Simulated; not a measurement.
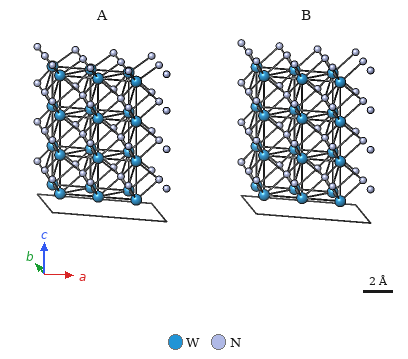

Two geometries of a slab of composition WN (cut from the P-6m2 phase), drawn at one scale. One is the start of a relaxation, the other its converged end. A ball-and-stick model of the 3 × 2 repeat of the cell, outlined in the plane, without the vacuum, seen slightly off an axis.

Computed with DFT PBEsol, scalar-relativistic, plane waves, PAW. Set-up: plane-wave cutoff 420 eV; k-point mesh 12 × 12 × 1; occupations gaussian; smearing width 0.1 eV; no spin polarisation; dipole correction; atoms relaxed in a fixed cell; force threshold 0.02 eV/Å; at most 60 steps.

Question: Which geometry has the lower energy?

Answer: Structure A is the relaxed one. Case: (0 0 1) slab, atoms relaxed. The slab is the (0 0 1) face of WN. An N atom moves most relative to the layer's centre: 0.27 Å along the normal (−c). By element the largest moves are N 0.27 Å, W 0.10 Å. The lattice vectors keep their values. Near-neighbour distances that change, for instance: N–W 2.182 → 1.988 Å, W–W 2.873 → 2.800 Å, N–W 2.182 → 2.233 Å, N–W 2.182 → 2.144 Å. Among the angles between lasting bonds that change: W–N–W 81.3° → 91.3°, W–N–W 81.3° → 79.1°. After 5 geometry steps the energy has fallen by 0.920 eV per cell of the calculation. The largest force component goes from 5 to 0.0064 eV/Å. The run took about 100 core-seconds on a shared host.
